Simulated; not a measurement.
```
Br
1.0
     2.74850    0.00000    0.00000
     0.00000    2.74850    0.00000
     0.00000    0.00000    6.76530
Br
2
Direct
  0.00000 0.00000 0.00000
  0.50000 0.50000 0.50000
```

Space group I4/mmm; a cell that goes back to a database of computed crystals (as listed there, or changed since), not necessarily the ambient phase; computed pressure about 5 GPa in this cell; computed without spin polarisation.

Method: DFT PBE+D3(BJ), scalar-relativistic, plane waves, PAW.

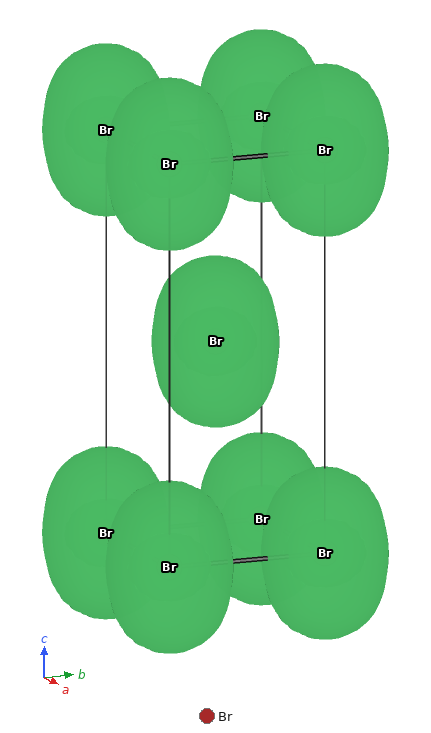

Br. Isosurface of the ELF at 0.7 (green), seen slightly off an axis. Only the valence region is drawn (cores and ρ < 0.01 e/Å³ removed). Sticks mark near contacts.

Question: What do the ELF domains correspond to?

Answer: The ELF exceeds this value in two regions wrapped around Br (the valence shell of each), counted in one cell of 2 atoms. Regions shared between cells count once. Along the contacts the grid gives the following. Br–Br (2.75 Å): the ELF is about 0.35 at the midpoint.

Question: Does the calculation give a band gap?

Answer: It is metallic or semimetallic at this level of theory: no gap opens.

The PBE+D3(BJ) single point behind this took 8.1 s of wall time on one thread of Intel Xeon 6975P-C (Granite Rapids), with a peak memory of 0.5 GiB. Launch command: `dft run input.yaml --threads 1 --pin off --max-ram 2048MiB --backend cpu --events-out ev --progress --plain --runs-dir out`. The host was shared, and the program was a development build.
